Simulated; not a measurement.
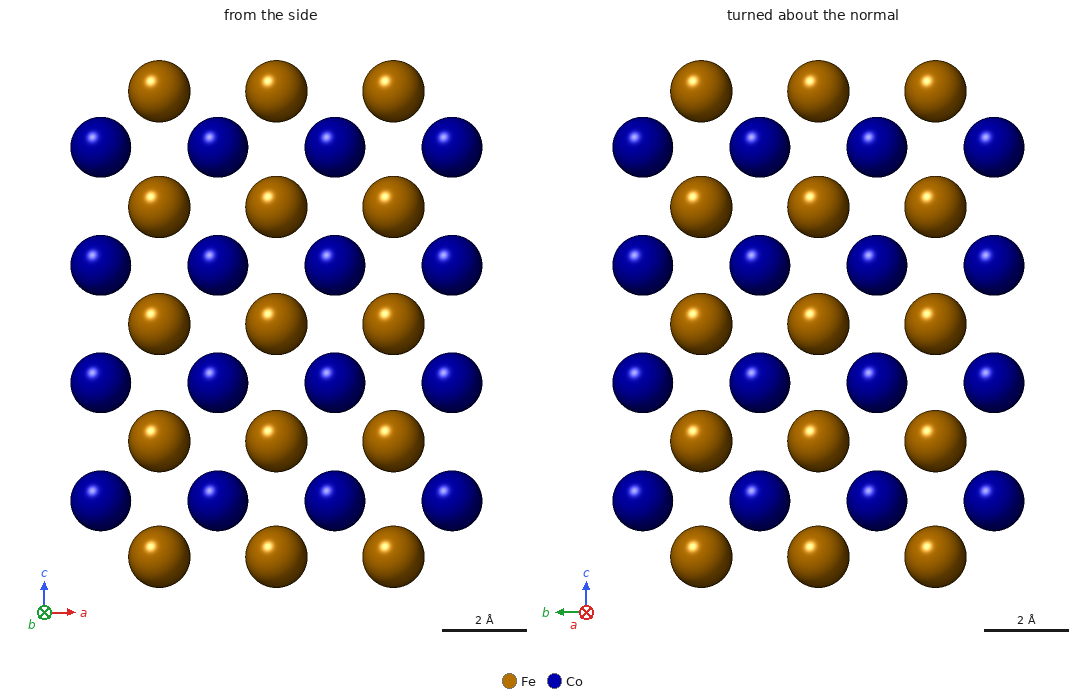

A spheres-only picture of a periodic slab, seen from the side and turned about the normal. The surface normal points up in side views; the vacuum is left out. 3×3 cells are drawn in the plane, with atoms at the edges repeated.

The cell holds 5 Fe, 4 Co. The slab was cut from bulk FeCo (Pm-3m).

> Which atoms form the outer planes?

The top face ends in Fe, the bottom face in Fe. The two faces are alike.

> How far apart are the outermost atoms along the normal?

About 11 Å from the lowest to the highest atom.

> What is the order of the atomic planes, starting from the top?

Nine planes: Fe / Co / Fe / Co / Fe / Co / Fe / Co / Fe.

> Index the surface.

(1 0 0).

The structure was taken from a structure based on an entry of the Crystallography Open Database, from which, or from its relaxed cell, a slab was cut. The atoms were relaxed in a fixed cell with the program, DFT PBEsol, scalar-relativistic, plane waves, PAW.

Time and hardware: the PBEsol relaxation behind this (9 atoms in its input) took 2.4 min of wall time on 2 threads of Intel Xeon 6975P-C (Granite Rapids), with a peak memory of 1.2 GiB. The host was shared with other jobs. The program was a development build.
